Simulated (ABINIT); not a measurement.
## Geometry relaxation of WSi2 (part 3 of 3)

Continued. System: WSi2 (I4/mmm, 3 atoms in the cell). Method: Kohn-Sham DFT of a periodic cell, LDA, JTH PAW LDA v2.0, no spin polarisation (ABINIT 10.8.3); cutoff 435.38 eV, 12×12×12 k-mesh, fermi-dirac of 0.05 eV. The structure derives from an entry of the Crystallography Open Database.

Geometry of the input (Å; fractional positions):
```
-1.6069  1.6069  3.9150
1.6069  -1.6069  3.9150
1.6069  1.6069  -3.9150
W  0.0000  0.0000  0.0000
Si 0.6653  0.6653  -0.0000
Si 0.3347  0.3347  0.0000
```

Log, continued:
```
 ------------------------------------------------
 Atom  Sphere_radius  Integrated_density
    1        2.41189         11.94625174
    2        1.90945          1.59790119
    3        1.90945          1.59790119

---OUTPUT-----------------------------------------------------------------------

 Cartesian coordinates (xcart) [bohr]
  1.02819980786246E-19  7.31533568147847E-20  8.21504393106620E-20
  1.09082124769832E-16 -2.91065737471559E-16  9.77003173569866E+00
  3.33893726487022E-17 -1.25072254020988E-16  4.91556420682350E+00
 Reduced coordinates (xred)
  1.77436393864309E-20  2.26708277387306E-20  2.92265739498092E-20
  6.65279895615916E-01  6.65279895615916E-01 -3.02247919303504E-17
  3.34720104384084E-01  3.34720104384084E-01 -1.52271733257334E-17
 Cartesian forces (fcart) [Ha/bohr]; max,rms= 3.77809E-04 1.78101E-04 (free atoms)
  4.20793665628479E-20  5.93929414666444E-21 -0.00000000000000E+00
  3.91312993041602E-21  5.34044711674450E-20  3.77809411330572E-04
 -4.59924964932639E-20 -5.93437653141095E-20 -3.77809411330572E-04
 Gradient of E wrt nuclear positions in reduced coordinates (gred)
  1.08799772000992E-19 -1.08799772000992E-19 -1.44560289664734E-19
 -2.77417817904147E-03 -2.77417817904147E-03  2.77417817904147E-03
  2.77417817904147E-03  2.77417817904147E-03 -2.77417817904147E-03
 Scale of Primitive Cell (acell) [bohr]
  8.48781070319209E+00  8.48781070319209E+00  8.48781070319209E+00
 Real space primitive translations (rprimd) [bohr]
 -3.01050232407038E+00  3.01050232407038E+00  7.34279797126108E+00
  3.01050232407038E+00 -3.01050232407038E+00  7.34279797126108E+00
  3.01050232407038E+00  3.01050232407038E+00 -7.34279797126108E+00
 Unitary Cell Volume (ucvol) [Bohr^3]=  2.66194761225998E+02
 Angles (23,13,12)= [degrees]
  1.38451674016350E+02  1.38451674016350E+02  6.02119384268993E+01
 Lengths [Bohr]
  8.48781070319209E+00  8.48781070319209E+00  8.48781070319209E+00
 Stress tensor in cartesian coordinates (strten) [Ha/bohr^3]
  2.10490197458807E-06  0.00000000000000E+00  0.00000000000000E+00
  0.00000000000000E+00  2.10490197458460E-06  0.00000000000000E+00
  0.00000000000000E+00  0.00000000000000E+00 -6.00100793414840E-06
 Total energy (etotal) [Ha]= -7.74249294537651E+01

 Difference of energy with previous step (new-old):
           Absolute (Ha)=-1.30089E-06
           Relative     =-1.68020E-08

--- Iteration: ( 5/60) Internal Cycle: (1/1)
--------------------------------------------------------------------------------

---SELF-CONSISTENT-FIELD CONVERGENCE--------------------------------------------

--- !BeginCycle
iteration_state: {dtset: 1, itime: 5, icycle: 1, }
solver: {iscf: 17, nstep: 100, nline: 4, wfoptalg: 10, }
tolerances: {tolvrs: 1.00E-09, }
...

     iter   Etot(hartree)      deltaE(h)  residm     nres2
 ETOT  1  -77.424932495061    -7.742E+01 8.867E-02 1.091E-03
 ETOT  2  -77.424930496527     1.999E-06 4.070E-04 7.566E-05
 ETOT  3  -77.424930364054     1.325E-07 5.071E-05 3.781E-06
 ETOT  4  -77.424930356591     7.462E-09 9.249E-06 1.981E-07
 ETOT  5  -77.424930353970     2.621E-09 7.950E-06 5.022E-09
 ETOT  6  -77.424930353690     2.804E-10 3.456E-06 9.910E-10

 At SCF step    6       nres2   =  9.91E-10 < tolvrs=  1.00E-09 =>converged.

 Cartesian components of stress tensor (hartree/bohr^3)
  sigma(1 1)= -5.42802270E-07  sigma(3 2)=  0.00000000E+00
  sigma(2 2)= -5.42802270E-07  sigma(3 1)=  0.00000000E+00
  sigma(3 3)=  1.35886812E-06  sigma(2 1)=  0.00000000E+00

--- !ResultsGS
iteration_state: {dtset: 1, itime: 5, icycle: 1, }
comment   : Summary of ground state results
lattice_vectors:
- [ -3.0098206,   3.0098206,   7.3460234, ]
- [  3.0098206,  -3.0098206,   7.3460234, ]
- [  3.0098206,   3.0098206,  -7.3460234, ]
lattice_lengths: [   8.49012,    8.49012,    8.49012, ]
lattice_angles: [138.473, 138.473,  60.179, ] # degrees, (23, 13, 12)
lattice_volume:   2.6619108E+02
convergence: {deltae:  2.804E-10, res2:  9.910E-10, residm:  3.456E-06, diffor: null, }
etotal    :  -7.74249304E+01
entropy   :   0.00000000E+00
fermie    :   4.08295804E-01
cartesian_stress_tensor: # hartree/bohr^3
- [ -5.42802270E-07,   0.00000000E+00,   0.00000000E+00, ]
- [  0.00000000E+00,  -5.42802270E-07,   0.00000000E+00, ]
- [  0.00000000E+00,   0.00000000E+00,   1.35886812E-06, ]
pressure_GPa:  -2.6799E-03
xred      :
- [  2.0274E-20,   4.0440E-20,   4.9468E-20,  W]
- [  6.6535E-01,   6.6535E-01,  -3.0214E-17, Si]
- [  3.3465E-01,   3.3465E-01,  -1.5234E-17, Si]
cartesian_forces: # hartree/bohr
- [  2.10424025E-20,   2.97236632E-21,   9.03501810E-21, ]
- [  3.41749070E-20,  -1.10001835E-20,   1.53769000E-04, ]
- [ -5.52173096E-20,   8.02781716E-21,  -1.53769000E-04, ]
force_length_stats: {min:   2.30921895E-20, max:   1.53769000E-04, mean:   1.02512667E-04, }
...

 Integrated electronic density in atomic spheres:
 ------------------------------------------------
 Atom  Sphere_radius  Integrated_density
    1        2.41189         11.94823904
    2        1.90945          1.59939268
    3        1.90945          1.59939268

---OUTPUT-----------------------------------------------------------------------

 Cartesian coordinates (xcart) [bohr]
  2.09589194188325E-19  8.81919487958332E-20  8.26124902208957E-20
  2.66409849608173E-16 -4.48288060230302E-16  9.77532679263853E+00
  4.30691027321138E-17 -1.34772608002381E-16  4.91671996271384E+00
 Reduced coordinates (xred)
  2.02736383320128E-20  4.04404960105440E-20  4.94682553174578E-20
  6.65348195211626E-01  6.65348195211626E-01 -3.02141286368038E-17
  3.34651804788374E-01  3.34651804788374E-01 -1.52340486262985E-17
 Cartesian forces (fcart) [Ha/bohr]; max,rms= 1.53769E-04 7.24874E-05 (free atoms)
  2.10424025314898E-20  2.97236632322329E-21  9.03501810415326E-21
  3.41749070351421E-20 -1.10001834849999E-20  1.53769000397834E-04
 -5.52173095666319E-20  8.02781716177659E-21 -1.53769000397834E-04
 Gradient of E wrt nuclear positions in reduced coordinates (gred)
 -1.19838878682285E-20 -1.20759020553446E-19 -5.90869062310730E-21
 -1.12959067168438E-03 -1.12959067168438E-03  1.12959067168438E-03
  1.12959067168438E-03  1.12959067168438E-03 -1.12959067168438E-03
 Scale of Primitive Cell (acell) [bohr]
  8.49011772401162E+00  8.49011772401162E+00  8.49011772401162E+00
 Real space primitive translations (rprimd) [bohr]
 -3.00982055131292E+00  3.00982055131292E+00  7.34602337767619E+00
  3.00982055131292E+00 -3.00982055131292E+00  7.34602337767619E+00
  3.00982055131292E+00  3.00982055131292E+00 -7.34602337767619E+00
 Unitary Cell Volume (ucvol) [Bohr^3]=  2.66191083481808E+02
 Angles (23,13,12)= [degrees]
  1.38473327162961E+02  1.38473327162961E+02  6.01788440427792E+01
 Lengths [Bohr]
  8.49011772401162E+00  8.49011772401162E+00  8.49011772401162E+00
 Stress tensor in cartesian coordinates (strten) [Ha/bohr^3]
 -5.42802270204340E-07  0.00000000000000E+00  0.00000000000000E+00
  0.00000000000000E+00 -5.42802270173115E-07  0.00000000000000E+00
  0.00000000000000E+00  0.00000000000000E+00  1.35886812370131E-06
 Total energy (etotal) [Ha]= -7.74249303536897E+01

 Difference of energy with previous step (new-old):
           Absolute (Ha)=-8.99925E-07
           Relative     =-1.16232E-08

 At Broyd/MD step   5, gradients are converged :
  max grad (force/stress) = 1.5377E-04 < tolmxf= 2.0000E-04 ha/bohr (free atoms)

================================================================================

 ----iterations are completed or convergence reached----

 Mean square residual over all n,k,spin=   19.958E-10; max=  34.563E-07
 reduced coordinates (array xred) for    3 atoms
       0.000000000000      0.000000000000      0.000000000000
       0.665348195212      0.665348195212     -0.000000000000
       0.334651804788      0.334651804788     -0.000000000000
 rms dE/dt=  9.2231E-04; max dE/dt=  1.1296E-03; dE/dt below (all hartree)
    1       0.000000000000     -0.000000000000     -0.000000000000
    2      -0.001129590672     -0.001129590672      0.001129590672
    3       0.001129590672      0.001129590672     -0.001129590672

 cartesian coordinates (angstrom) at end:
    1      0.00000000000000     0.00000000000000     0.00000000000000
    2      0.00000000000000    -0.00000000000000     5.17288016428449
    3      0.00000000000000    -0.00000000000000     2.60181615489491

 cartesian forces (hartree/bohr) at end:
    1      0.00000000000000     0.00000000000000     0.00000000000000
    2      0.00000000000000    -0.00000000000000     0.00015376900040
    3     -0.00000000000000     0.00000000000000    -0.00015376900040
 frms,max,avg= 7.2487402E-05 1.5376900E-04   0.000E+00  0.000E+00  0.000E+00 h/b

 cartesian forces (eV/Angstrom) at end:
    1      0.00000000000000     0.00000000000000     0.00000000000000
    2      0.00000000000000    -0.00000000000000     0.00790711991959
    3     -0.00000000000000     0.00000000000000    -0.00790711991959
 frms,max,avg= 3.7274521E-03 7.9071199E-03   0.000E+00  0.000E+00  0.000E+00 e/A
 length scales=  8.490117724012  8.490117724012  8.490117724012 bohr
              =  4.492776814383  4.492776814383  4.492776814383 angstroms
 Fermi (or HOMO) energy (hartree) =   0.40830   Average Vxc (hartree)=  -0.46680
 Eigenvalues (hartree) for nkpt= 163  k points:
 kpt#   1, nband= 15, wtk=  0.00058, kpt=  0.0000  0.0000  0.0000 (reduced coord)
  -2.30433   -0.99122   -0.98997   -0.98997   -0.11568    0.15063    0.27082    0.28015
   0.30092    0.30092    0.43076    0.51397    0.51814    0.52521    0.52521
      occupation numbers for kpt#   1
   2.00000    2.00000    2.00000    2.00000    2.00000    2.00000    2.00000    2.00000
   2.00000    2.00000    0.00001    0.00000    0.00000    0.00000    0.00000
 prteigrs : prtvol=0 or 1, do not print more k-points.

--- !EnergyTerms
iteration_state     : {dtset: 1, itime: 5, icycle: 1, }
comment             : Components of total free energy in Hartree
kinetic             :  1.03670606378723E+01
hartree             :  1.58454569742162E+01
xc                  : -1.26049873377481E+01
Ewald energy        : -6.31544924319104E+01
psp_core            :  4.47333057928034E+00
local_psp           : -3.90945859905488E+01
PAW spherical_terms :  6.74334692119837E+00
internal            : -7.74248706476401E+01
'-kT*entropy'       : -6.78473533775658E-05
total_energy        : -7.74249384949934E+01
total_energy_eV     : -2.10683990645859E+03
...

--- !EnergyTermsDC
iteration_state     : {dtset: 1, itime: 5, icycle: 1, }
comment             : '"Double-counting" decomposition of free energy'
band_energy         : -7.55206760705282E+00
Ewald energy        : -6.31544924319104E+01
psp_core            :  4.47333057928034E+00
xc_dc               : -2.04142039943891E+01
PAW spherical_terms :  9.22257094773569E+00
internal            : -7.74248625063363E+01
'-kT*entropy'       : -6.78473533775658E-05
total_energy_dc     : -7.74249303536897E+01
total_energy_dc_eV  : -2.10683968492243E+03
...

--- !EnergyTermsWithPAWCore
iteration_state     : {dtset: 1, itime: 5, icycle: 1, }
comment             : 'Components of total free energy, including PAW core contributions'
Total energy        : -1.67116869554784E+04
Total energy DC     : -1.67116869473371E+04
Total energy (eV)   : -4.54748168567445E+05
Total energy DC (eV): -4.54748168345908E+05
...

 rms coord change=  3.2130E-05   atom, delta coord (reduced):
     1        0.000000000000      0.000000000000      0.000000000000
     2        0.000048195212      0.000048195212      0.000000000000
     3       -0.000048195212     -0.000048195212     -0.000000000000

 Cartesian components of stress tensor (hartree/bohr^3)
  sigma(1 1)= -5.42802270E-07  sigma(3 2)=  0.00000000E+00
  sigma(2 2)= -5.42802270E-07  sigma(3 1)=  0.00000000E+00
  sigma(3 3)=  1.35886812E-06  sigma(2 1)=  0.00000000E+00

-Cartesian components of stress tensor (GPa)         [Pressure= -2.6799E-03 GPa]
- sigma(1 1)= -1.59697941E-02  sigma(3 2)=  0.00000000E+00
- sigma(2 2)= -1.59697941E-02  sigma(3 1)=  0.00000000E+00
- sigma(3 3)=  3.99792805E-02  sigma(2 1)=  0.00000000E+00

== END DATASET(S) ==============================================================
================================================================================

 -outvars: echo values of variables after computation  --------
            acell      8.4901177240E+00  8.4901177240E+00  8.4901177240E+00 Bohr
           etotal     -7.7424930354E+01
            fcart      2.1042402531E-20  2.9723663232E-21  9.0350181042E-21
                       3.4174907035E-20 -1.1000183485E-20  1.5376900040E-04
                      -5.5217309567E-20  8.0278171618E-21 -1.5376900040E-04
            rprim     -3.5450869460E-01  3.5450869460E-01  8.6524399502E-01
                       3.5450869460E-01 -3.5450869460E-01  8.6524399502E-01
                       3.5450869460E-01  3.5450869460E-01 -8.6524399502E-01
           strten     -5.4280227020E-07 -5.4280227017E-07  1.3588681237E-06
                       0.0000000000E+00  0.0000000000E+00  0.0000000000E+00
           xangst      1.1090982514E-19  4.6669169456E-20  4.3716647131E-20
                       1.4097802108E-16 -2.3722382523E-16  5.1728801643E+00
                       2.2791187644E-17 -7.1318592760E-17  2.6018161549E+00
             xred      2.0273638332E-20  4.0440496011E-20  4.9468255317E-20
                       6.6534819521E-01  6.6534819521E-01 -3.0214128637E-17
                       3.3465180479E-01  3.3465180479E-01 -1.5234048626E-17
 Calculation completed.
```

Trajectory as extended XYZ (Å, eV, eV/Å), 5 frames, from step=0 to step=4:
```
3
Lattice="-1.6069 1.6069 3.9150 1.6069 -1.6069 3.9150 1.6069 1.6069 -3.9150" Properties=species:S:1:pos:R:3:forces:R:3 step=0 energy=-2106.82188
W     0.0000    0.0000    0.0000    0.0000   0.0000   0.0000
Si    0.0000    0.0000    5.2092    0.0000   0.0000  -0.0495
Si    0.0000    0.0000    2.6207    0.0000   0.0000   0.0495
3
Lattice="-1.5977 1.5977 3.8923 1.5977 -1.5977 3.8923 1.5977 1.5977 -3.8923" Properties=species:S:1:pos:R:3:forces:R:3 step=1 energy=-2106.83799
W     0.0000    0.0000    0.0000    0.0000   0.0000   0.0000
Si    0.0000    0.0000    5.1786    0.0000   0.0000   0.0069
Si    0.0000    0.0000    2.6060    0.0000   0.0000  -0.0069
3
Lattice="-1.5933 1.5933 3.8844 1.5933 -1.5933 3.8844 1.5933 1.5933 -3.8844" Properties=species:S:1:pos:R:3:forces:R:3 step=2 energy=-2106.83963
W     0.0000    0.0000    0.0000    0.0000   0.0000   0.0000
Si    0.0000    0.0000    5.1682    0.0000   0.0000   0.0252
Si    0.0000    0.0000    2.6006    0.0000   0.0000  -0.0252
3
Lattice="-1.5931 1.5931 3.8856 1.5931 -1.5931 3.8856 1.5931 1.5931 -3.8856" Properties=species:S:1:pos:R:3:forces:R:3 step=3 energy=-2106.83966
W     0.0000    0.0000    0.0000    0.0000   0.0000   0.0000
Si    0.0000    0.0000    5.1701    0.0000   0.0000   0.0194
Si    0.0000    0.0000    2.6012    0.0000   0.0000  -0.0194
3
Lattice="-1.5927 1.5927 3.8873 1.5927 -1.5927 3.8873 1.5927 1.5927 -3.8873" Properties=species:S:1:pos:R:3:forces:R:3 step=4 energy=-2106.83968
W     0.0000    0.0000    0.0000    0.0000   0.0000   0.0000
Si    0.0000    0.0000    5.1729    0.0000   0.0000   0.0079
Si    0.0000    0.0000    2.6018    0.0000   0.0000  -0.0079
```

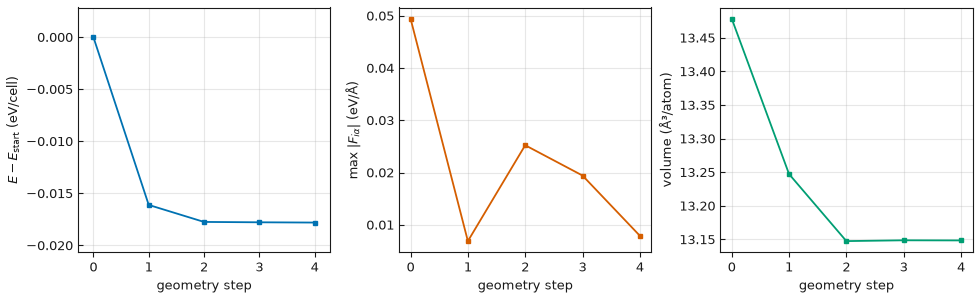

Fig. 1: Progress of the relaxation, step by step (steps are counted from 0).

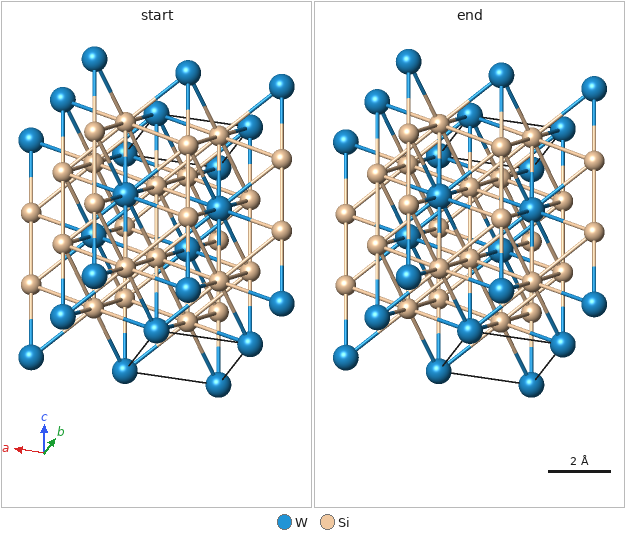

Fig. 2: Before (left) and after (right) the relaxation, at one scale (ball-and-stick view of the cell 2 times as large as that of the calculation, set on its symmetry axes, repeated 2 × 2 × 1, seen at an oblique angle). No atom moves by more than 0.005 Å relative to the cell. The volume changes by −2.4 %, with a = b 3.214 → 3.185 Å (−0.9 %), c 7.830 → 7.775 Å (−0.7 %). Among the contacts that change: Si2–Si3 2.631 → 2.609 Å, W1–Si2 2.615 → 2.593 Å. The space group stays I4/mmm (No. 139). After 4 geometry steps the energy has fallen by 17.8 meV per cell of the calculation. Largest force component: 0.049 eV/Å at the start, 0.0079 eV/Å at the end. (Atoms are counted from 1 in the order of the input.)

The command was `abinit run.abi > log 2>&1`.
